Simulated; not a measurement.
# Run report: GdPd3, single-point calculation

The run: single-point calculation of GdPd3 (4 atoms in the cell). Method and program: DFT PBE, scalar-relativistic, plane waves, PAW; levels and slopes on a dense k mesh at the converged density, spin-polarised.

The structure derives from an entry of the Crystallography Open Database. Figures and captions count atoms from 1; the log counts them from 0 in places.

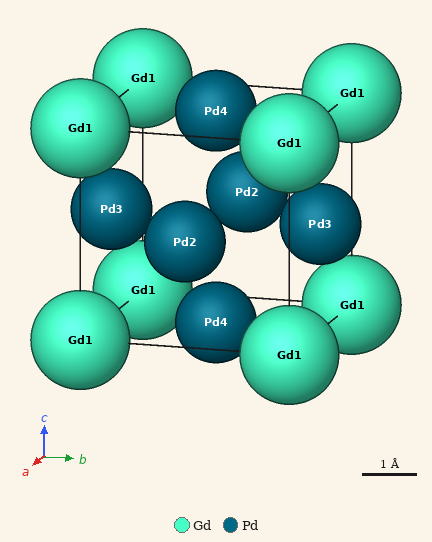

**Figure 1.** The structure (spheres-only view of the cell of the calculation, seen slightly off an axis; atoms are numbered from 1 in the order of the input).

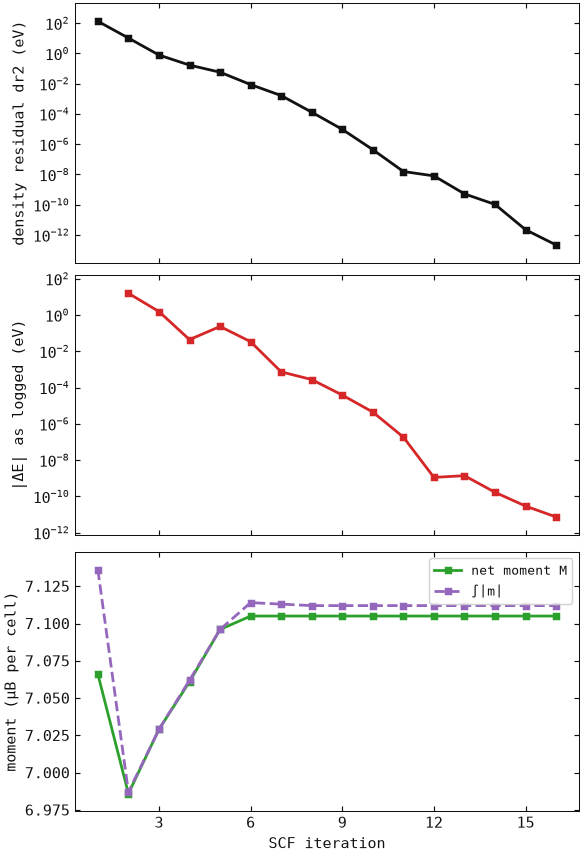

**Figure 2.** Convergence of the self-consistent field: density residual dr2, size of the energy change and magnetic moment against the SCF iteration. The residual falls at every step. The net moment starts and ends at 7.1 μB per cell.

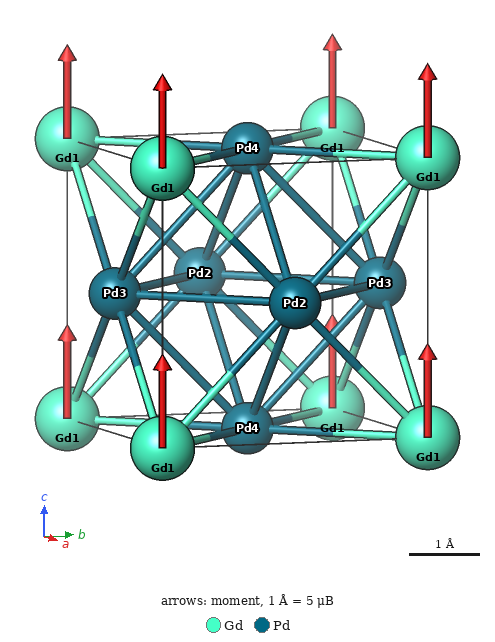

**Figure 3.** Magnetic moments of the sites as red arrows (ball-and-stick view of the cell of the calculation, seen slightly off an axis; atoms are numbered from 1 in the order of the input); small moments hardly show. The run is collinear, so the axis drawn is arbitrary. Site moments: Gd1 (6.94 μB). They are counted near the atoms and needn't add up to the moment of the cell.

These pictures come from the run below.

Input
```yaml
crystal:
  lattice:
    - [4.08, 0.0, 0.0]
    - [0.0, 4.08, 0.0]
    - [0.0, 0.0, 4.08]
  atoms:
    - { symbol: Gd, position: [0.0, 0.0, 0.0], spin: 7.0 }
    - { symbol: Pd, position: [0.0, 0.5, 0.5] }
    - { symbol: Pd, position: [0.5, 0.0, 0.5] }
    - { symbol: Pd, position: [0.5, 0.5, 0.0] }
basis:
  ecutwfc: 420
kpoints:
  mp_grid: { grid: [10, 10, 10] }
hamiltonian:
  xc: pbe
scf:
  occupations: { method: gaussian, width: 0.05 }
output:
  forces: true
  eigenvalues: true
  eigenstates:
    nscf_kmesh: { grid: [28, 28, 28] }
    top_band: c6
    de_dk: true
    localisation: true
  stress: true
  populations: true
checkpoint:
  write: ck
  compress: false
  write_wavefunctions: false
  write_every: 100000
magnetization:
  spin_polarized: true
```

Launched with:
```bash
dft run input.yaml --threads 1 --pin off --max-ram 3072MiB --backend cpu --events-out ev --progress --plain --runs-dir out
```

Output
```
Gd: projections on atomic orbitals take those of the free atom [Kr 4d10] 4f7 5s2 5p6 5d1 6s2, of charge +0.00 (hamiltonian.pseudopotentials.projection_atoms); the dataset's partial waves leave at most 2.5e-4 of an orbital's norm unspanned inside its sphere
Engine: dft, aarch64-unknown-linux-gnu
Pseudopotentials: kind: paw
Pseudopotential: Gd, paw, valence charge 18, recommended cutoff 420 eV (normal), Gd.paw
Pseudopotential: Pd, paw, valence charge 18, recommended cutoff 420 eV (normal), Pd.paw
Functional definition: PBE
  parameter kappa = 0.804
  parameter beta = 0.06672455060314922
  exchange = pbe_x(kappa = kappa, mu = beta*pi^2/3)
  correlation = pbe_c(beta = beta)
Crystal: 4 atoms, lattice volume = 67.917 Å³
Basis set: ecut = 420 eV, 1357 PW (Γ), exchange–correlation on 60×60×60 points (8 copies of the dense FFT grid, shifted against one another)
Bands: 48, of which v1, the nominal top of the filled ones, is band 36 counted from 1 (35 counted from 0)
Symmetry: 48 space group operations
Space group: Pm-3m (ITA 221), of the structure as read, at distance tolerance 4.1e-5 Å
Magnetic group: BNS 221.92 (UNI 1594), of the structure as read, at distance tolerance 4.1e-5 Å
k-points: 56 of 1000
Non-local potential: Gd, projectors of the file, l = 0: 3, l = 1: 2, l = 2: 2, l = 3: 3
Non-local potential: Pd, projectors of the file, l = 0: 2, l = 1: 2, l = 2: 2, l = 3: 1
PAW form: soft (Blöchl's): semilocal exchange-correlation on the pseudo side does not see the compensation charge
PAW one-centre angular grid: Gd, 590 points (default); XC on 64 Gauss nodes
PAW one-centre angular grid: Pd, 590 points (default); XC on 64 Gauss nodes
Initial density: superposition of atomic densities (chi_scale 0.1, normalization cell, long waves kept (reshape's long-wave potential 0.00 eV rms))
Starting moments: Σ|m| = 7 μB on 1 of 4 sites
Initial wavefunctions: pseudopotential atomic-orbital guess
Functional: x = pbe(κ = 0.804, μ = 0.2195149727645171), c = pbe(β = 0.06672455060314922)
SCF iter   1: F=—  HF=-30271.041592 eV  |F-HF|=—  |Δ(HF+E_count)|=         —  Δρ=1.71e-1 (↑1.71e-1 ↓1.70e-1)  dr2=1.33e2  dr2_m=1.98e-2  M=7.066 μB ∫|m|=7.136 μB  β_m=0.30  ethr=3.10e-3  ⟨swp⟩=6.4  Hψ=19126  notcnv=0
Mixer restart at iter 1: flushing history
preconditioner: auto → Kerker (q_TF=auto, 2.755 Å⁻¹)  [metal: Δε(μ)=0.010 eV  Ē_g=8.569 eV  σ=0.050 eV  W_gap=0.11  n_scr=26 (ndim 8)  ℏωp=30.6 eV  f_vac=0.000  D(μ)=4.03/eV (n_scr^D=32)]
spin=Collinear: Kerker preconditioning applied to the charge; magnetization (m = ρ↑ − ρ↓) channel mixes plain (no charge-response kernel on spin).
SCF iter   2: F=—  HF=-30255.308064 eV  |F-HF|=—  |Δ(HF+E_count)|=    1.57e1  Δρ=4.88e-2 (↑4.59e-2 ↓4.88e-2)  dr2=1.04e1  dr2_m=3.16e-2  M=6.986 μB ∫|m|=6.987 μB  β_m=0.35  ethr=3.10e-3  ⟨swp⟩=3.7  Hψ=12554  notcnv=0  defer=292
SCF iter   3: F=—  HF=-30253.769648 eV  |F-HF|=—  |Δ(HF+E_count)|=    1.54e0  Δρ=2.02e-2 (↑1.87e-2 ↓2.02e-2)  dr2=7.82e-1  dr2_m=4.97e-2  M=7.029 μB ∫|m|=7.029 μB  β_m=0.45  ethr=3.10e-3  ⟨swp⟩=2.3  Hψ=9469  notcnv=0  defer=323
SCF iter   4: F=—  HF=-30253.813336 eV  |F-HF|=—  |Δ(HF+E_count)|=   4.37e-2  Δρ=1.31e-2 (↑8.79e-3 ↓1.31e-2)  dr2=1.69e-1  dr2_m=2.99e-2  M=7.061 μB ∫|m|=7.062 μB  β_m=0.64  ethr=1.09e-3  ⟨swp⟩=2.3  Hψ=8112  notcnv=0  defer=325
SCF iter   5: F=—  HF=-30254.045590 eV  |F-HF|=—  |Δ(HF+E_count)|=   2.32e-1  Δρ=7.60e-3 (↑1.73e-3 ↓7.60e-3)  dr2=5.73e-2  dr2_m=8.31e-3  M=7.096 μB ∫|m|=7.096 μB  β_m=0.82  ethr=2.35e-4  ⟨swp⟩=2.6  Hψ=10624  notcnv=0  defer=326
SCF iter   6: F=—  HF=-30254.079118 eV  |F-HF|=—  |Δ(HF+E_count)|=   3.35e-2  Δρ=1.67e-3 (↑1.47e-3 ↓1.67e-3)  dr2=8.72e-3  dr2_m=2.86e-5  M=7.105 μB ∫|m|=7.114 μB  β_m=0.81  ethr=7.96e-5  ⟨swp⟩=2.1  Hψ=9135  notcnv=0  defer=326
SCF iter   7: F=—  HF=-30254.078388 eV  |F-HF|=—  |Δ(HF+E_count)|=   7.30e-4  Δρ=6.00e-4 (↑4.55e-4 ↓6.00e-4)  dr2=1.64e-3  dr2_m=1.42e-5  M=7.105 μB ∫|m|=7.113 μB  β_m=0.90  ethr=1.21e-5  ⟨swp⟩=2.0  Hψ=7583  notcnv=0  defer=326
SCF iter   8: F=—  HF=-30254.078112 eV  |F-HF|=—  |Δ(HF+E_count)|=   2.75e-4  Δρ=2.36e-4 (↑2.36e-4 ↓1.88e-4)  dr2=1.31e-4  dr2_m=1.39e-6  M=7.105 μB ∫|m|=7.112 μB  β_m=0.95  ethr=2.28e-6  ⟨swp⟩=2.0  Hψ=6862  notcnv=0  defer=326
SCF iter   9: F=—  HF=-30254.078074 eV  |F-HF|=—  |Δ(HF+E_count)|=   3.83e-5  Δρ=4.99e-5 (↑4.97e-5 ↓4.99e-5)  dr2=9.59e-6  dr2_m=1.01e-8  M=7.105 μB ∫|m|=7.112 μB  β_m=0.98  ethr=1.82e-7  ⟨swp⟩=2.2  Hψ=7172  notcnv=0  defer=326
SCF iter  10: F=—  HF=-30254.078069 eV  |F-HF|=—  |Δ(HF+E_count)|=   4.43e-6  Δρ=1.62e-5 (↑7.80e-6 ↓1.62e-5)  dr2=4.36e-7  dr2_m=1.65e-8  M=7.105 μB ∫|m|=7.112 μB  β_m=0.98  ethr=1.33e-8  ⟨swp⟩=2.0  Hψ=8083  notcnv=0  defer=326
SCF iter  11: F=—  HF=-30254.078070 eV  |F-HF|=—  |Δ(HF+E_count)|=   1.84e-7  Δρ=2.94e-6 (↑2.94e-6 ↓2.94e-6)  dr2=1.57e-8  dr2_m=2.18e-9  M=7.105 μB ∫|m|=7.112 μB  β_m=0.96  ethr=6.05e-10  ⟨swp⟩=2.0  Hψ=8604  notcnv=0  defer=326
SCF iter  12: F=—  HF=-30254.078070 eV  |F-HF|=—  |Δ(HF+E_count)|=   1.11e-9  Δρ=1.49e-6 (↑1.12e-6 ↓1.49e-6)  dr2=8.07e-9  dr2_m=4.99e-11  M=7.105 μB ∫|m|=7.112 μB  β_m=0.98  ethr=2.18e-11  ⟨swp⟩=2.0  Hψ=8614  notcnv=0  defer=326
SCF iter  13: F=—  HF=-30254.078070 eV  |F-HF|=—  |Δ(HF+E_count)|=   1.38e-9  Δρ=5.55e-7 (↑3.02e-7 ↓5.55e-7)  dr2=5.21e-10  dr2_m=1.82e-11  M=7.105 μB ∫|m|=7.112 μB  β_m=0.99  ethr=1.12e-11  ⟨swp⟩=2.2  Hψ=7408  notcnv=0  defer=326
SCF iter  14: F=—  HF=-30254.078070 eV  |F-HF|=—  |Δ(HF+E_count)|=  1.67e-10  Δρ=2.02e-7 (↑2.02e-7 ↓1.50e-7)  dr2=1.05e-10  dr2_m=7.51e-13  M=7.105 μB ∫|m|=7.112 μB  β_m=0.89  ethr=1.00e-12  ⟨swp⟩=2.2  Hψ=7935  notcnv=0  defer=326
SCF iter  15: F=—  HF=-30254.078070 eV  |F-HF|=—  |Δ(HF+E_count)|=  2.91e-11  Δρ=2.75e-8 (↑2.75e-8 ↓2.24e-8)  dr2=2.23e-12  dr2_m=8.60e-14  M=7.105 μB ∫|m|=7.112 μB  β_m=0.95  ethr=1.00e-12  ⟨swp⟩=1.5  Hψ=5723  notcnv=0  defer=326
SCF iter  16: F=-30254.078070 eV  HF=-30254.078070 eV  |F-HF|=0.00e0  |Δ(HF+E_count)|=  7.28e-12  Δρ=9.51e-9 (↑7.70e-9 ↓9.51e-9)  dr2=2.18e-13  dr2_m=1.03e-14  M=7.105 μB ∫|m|=7.112 μB  ethr=1.00e-12  ⟨swp⟩=11.4  Hψ=26885  notcnv=0
SCF 1 converged in 16 iterations: F = -30254.078070 eV  dr2 = 2.18e-13
  greatest PAW one-centre occupation: 1.000 electrons in one spin orbital (limit 2), on the Gd atom at site 0 (counted from 0), in its partial waves of l = 0
NSCF: frozen V_eff on 680 k-points
SCF converged after 16 iterations
Magnetization: 7.1051 μB (39.5525 up, 32.4475 down)
Absolute magnetization: 7.1150 μB (∫|ρ↑−ρ↓|, with the PAW one-centre terms)
Spin contamination: 0.0145 ħ² per cell (⟨S²⟩ above its minimum at these occupations)
Per-site moments (μB) at R_I (Å): [(6.936189097643623, 1.1900607127369596), (0.012386433180776715, 1.1900607127369596), (0.012386433180777779, 1.1900607127369596), (0.012386433180775909, 1.1900607127369596)]
Free energy (F): -30254.078070 eV
Harris-Foulkes:  -30254.078070 eV  (|F-HF|=0.00e0)
Internal energy: -30254.076836 eV  (E = F + TS)
E sigma→0 (E₀):  -30254.077453 eV
Entropy (-TS):   -0.001234 eV (-0.308 meV/atom)
Fermi energy:    18.896070 eV
--- Per-component energies (eV) ---
  E_band       = -354.874645
  E_kinetic    = 1956.236963
  E_local      = -7176.596283  (includes V_loc(G=0)·N_el)
  E_nonlocal   = 940.086230
  E_hartree    = 2957.927280
  E_xc         = -743.812840
  E_vxc        = -893.801662  (∫ρ·V_xc dr)
  E_paw        = -17702.327637  (= ΣΔE_a)
  E_vpaw       = -1096.655010  (= ΣTr[D̂ρ^β])
  E_aug_tail   = 0.000555  (compensation charges beyond the density's cutoff)
  E_ewald      = -10485.591104
  E_smearing   = -0.001234  (= −TS)
  E_closure    = 0.000000  (closes the sum)
  Σ components = -30254.078070   (vs F -30254.078070, Δ=0.00e0)
--- Forces (eV/Å), atoms counted from 1 ---
  atom   1  Gd    -0.00000000     0.00000000     0.00000000
  atom   2  Pd     0.00000000    -0.00000000     0.00000000
  atom   3  Pd     0.00000000    -0.00000000     0.00000000
  atom   4  Pd     0.00000000     0.00000000    -0.00000000
  max |Σ_I F_I| component: 3.22e-28 eV/Å
--- Stress (GPa, compression-positive) ---
        6.870145       0.000000       0.000000
        0.000000       6.870145       0.000000
        0.000000       0.000000       6.870145
  P = ⅓ Tr σ = 6.8701 GPa (68.701 kbar)
--- Band table (eV; the first three rows and the last of 112) ---
  k-point 0 ↑: bands = ["-65.0562", "-65.0275", "-65.0275", "-30.8858", "-30.8858", "-30.8858", "-30.8254", "-30.8254", "-30.8254", "-30.6457", "-30.6457", "-30.6457", "-25.2253", "-2.6993", "-2.6993", "-2.6993", "12.5566", "13.9474", "13.9474", "14.3810", "14.4657", "14.4657", "14.4657", "15.2709", "15.2709", "15.2709", "15.2828", "15.2828", "15.2828", "15.2919", "16.5347", "16.5347", "16.5347", "17.8360", "17.8360", "18.3490", "18.8129", "18.8129", "18.8129", "22.4802", "22.4802", "22.7434", "22.7434", "22.7434", "25.0270", "25.0270", "25.0270", "29.7672"]
  k-point 1 ↑: bands = ["-65.0556", "-65.0281", "-65.0275", "-30.8838", "-30.8838", "-30.8834", "-30.8260", "-30.8260", "-30.8256", "-30.6488", "-30.6470", "-30.6470", "-25.2240", "-2.7176", "-2.7012", "-2.7012", "12.6868", "14.0190", "14.0254", "14.4408", "14.4959", "14.5325", "14.5325", "15.2638", "15.2638", "15.2677", "15.2869", "15.2869", "15.2911", "15.2989", "16.4872", "16.5868", "16.5868", "17.7783", "17.8499", "18.2873", "18.6209", "18.6209", "18.8131", "21.5897", "22.4065", "22.6114", "22.6114", "23.2488", "24.9945", "25.1781", "25.1781", "29.1181"]
  k-point 2 ↑: bands = ["-65.0538", "-65.0299", "-65.0275", "-30.8782", "-30.8782", "-30.8769", "-30.8280", "-30.8280", "-30.8260", "-30.6572", "-30.6506", "-30.6506", "-25.2208", "-2.7648", "-2.7062", "-2.7062", "13.0603", "14.2091", "14.2477", "14.5793", "14.6059", "14.7229", "14.7229", "15.2467", "15.2467", "15.2588", "15.3059", "15.3059", "15.3218", "15.3236", "16.3519", "16.7266", "16.7266", "17.6183", "17.8819", "18.1108", "18.1417", "18.1417", "18.8136", "20.3606", "22.1913", "22.1913", "22.2062", "23.4832", "24.9128", "25.7120", "25.7120", "28.2247"]
  k-point 55 ↓: bands = ["-65.0334", "-65.0334", "-65.0334", "-30.9099", "-30.9099", "-30.9099", "-30.8185", "-30.7636", "-30.7636", "-30.7636", "-30.6066", "-30.6066", "-22.1581", "-0.6293", "-0.6293", "-0.6293", "14.2630", "14.2630", "14.2630", "14.6812", "16.0388", "16.0388", "16.0388", "16.7204", "16.7204", "16.7204", "16.8980", "16.8980", "18.4880", "18.4880", "18.4880", "19.2713", "20.3189", "20.3189", "20.3189", "20.4694", "20.4694", "20.4694", "20.9412", "21.6307", "21.6307", "21.6307", "21.7847", "21.7847", "21.7847", "25.6910", "25.6910", "29.5911"]
--- Löwdin populations: 4 sites ---
  site symbol       q [e]    m [muB]
     0     Gd     19.1073     7.0764
     1     Pd     17.3685     0.0107
     2     Pd     17.3685     0.0107
     3     Pd     17.3685     0.0107
  spilling = 0.010934 (of n_electrons = 72.000000)
--- Fermi surface from the table of eigenstates, both spin states counted (twice the sheets' area in a run without spin) ---
  How far the three rows differ hints at the mesh's error and does not bound it.
  reading                E - E_F (eV)   area (Å⁻²)  resistivity times mean free path along x, y, z (Ω·m²), under one mean free path over the surface
  by tetrahedra               -0.0575       17.864  1.7113e-15  1.7113e-15  1.7113e-15
  by the states' slopes       -0.0624       17.690  1.7282e-15  1.7282e-15  1.7282e-15
  on every second point       -0.0486       18.035  1.6951e-15  1.6951e-15  1.6951e-15
```

Results in brief

| quantity | value |
| --- | --- |
| outcome | converged |
| space group (tolerance 0.01 Å) | Pm-3m (221) |
| electrons treated | 72 |
| free energy | −30254.0781 eV |
| Fermi energy | 18.896 eV |
| net moment of the cell | 7.11 μB |
| integrated absolute moment | 7.12 μB |
| pressure | 6.87 GPa |
| largest force (length of the vector) | under 0.001 eV/Å |
| hardware | 1 thread of Arm Neoverse V1, 24 GiB of memory available, shared host |
| wall time | 3.7 min |
| peak memory | 1.7 GiB |

Remarks

The cell is under a pressure of 6.9 GPa at this level, so it is not at its equilibrium volume.
